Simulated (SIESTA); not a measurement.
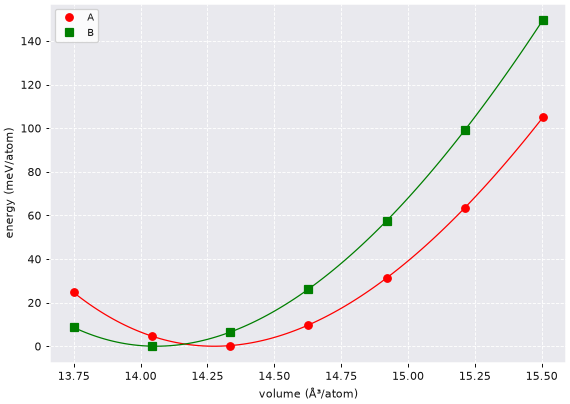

The picture above shows the energy against volume, with one curve for each functional, for Ir (space group P6_3/mmc). The labels are replaced by letters. In alphabetical order the cases are: LDA; PBEsol.

Computed with SIESTA 5.4.2: DFT in numerical atomic orbitals with pseudopotentials, no spin polarisation; energies at scaled volumes of the given cell, shape and fractions fixed, counted from the fit's minimum, third-order Birch-Murnaghan fit. All runs: no spin polarisation.

- k mesh: 11×11×6
- occupations: Fermi–Dirac
- smearing width: 0.05 eV
- potentials: PseudoDojo 0.4 standard, converted to PSML, two zetas on semicore shells

> Which letter stands for which functional?

A: PBEsol; B: LDA.

Note: mulliken charges mean little with such far-reaching orbitals; potentials made for another functional (PBEsol); short basis over semicore shells; valence orbitals made in semicore potential; the atomic fractions, and in a volume scan the shape, are frozen while scaling, which makes layered, chain and framework solids too stiff.

Timing: 16 timed runs behind this (inputs of 2 atoms) took 35 s to 7.2 min of wall time each (median 55 s), on one thread of Arm Neoverse V1 or Intel Xeon Platinum 8259CL (Skylake/Cascade Lake). The hosts were shared with other jobs.
